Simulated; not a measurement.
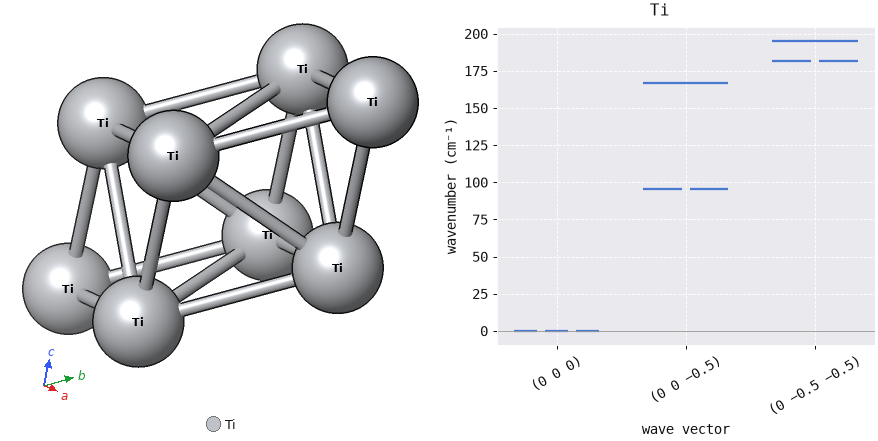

Calculation: harmonic phonon frequencies at the irreducible points of a q mesh with atoms at rest in the given cell, q in fractions of the reciprocal cell vectors, no long-range term at q = 0, imaginary frequencies are negative, the first points where there are many; plane waves with PAW datasets. Level: PBE, no spin polarisation.

- wave cutoff: 420 eV
- k mesh: 20×20×20
- occupations: Fermi–Dirac
- smearing width: 0.15 eV
- volume relative to the relaxed cell: 1.02
- phonon method: linear response
- q mesh: 2×2×2

Structure:
```yaml
crystal:
  lattice:
    - [0.00000, 2.07373, 2.07373]
    - [2.07373, 0.00000, 2.07373]
    - [2.07373, 2.07373, 0.00000]
  atoms:
    - { symbol: Ti, position: [0.00000, 0.00000, 0.00000] }
```

**Figure.** Phonon frequencies at several wave vectors (in fractions of the reciprocal vectors of the given cell) for Ti, space group Fm-3m (No. 225). Imaginary frequencies are drawn as negative. The cell is drawn beside the plot.

No frequency is imaginary, so the structure is stable to these displacements at the wave vectors computed. The highest mode among the wave vectors computed lies at 194.8 cm⁻¹, at (0 −0.5 −0.5).

Note: metal sensitive to the k mesh.

Time and hardware: the PBE phonon run behind this took 91 s of wall time on one thread of Intel Xeon Platinum 8259CL (Skylake/Cascade Lake), with a peak memory of 1.2 GiB. The command was `dft run input.yaml --threads 1 --pin off --max-ram 3072MiB --backend cpu --events-out ev --progress --plain --runs-dir out`. The host was shared, and the program was a development build.
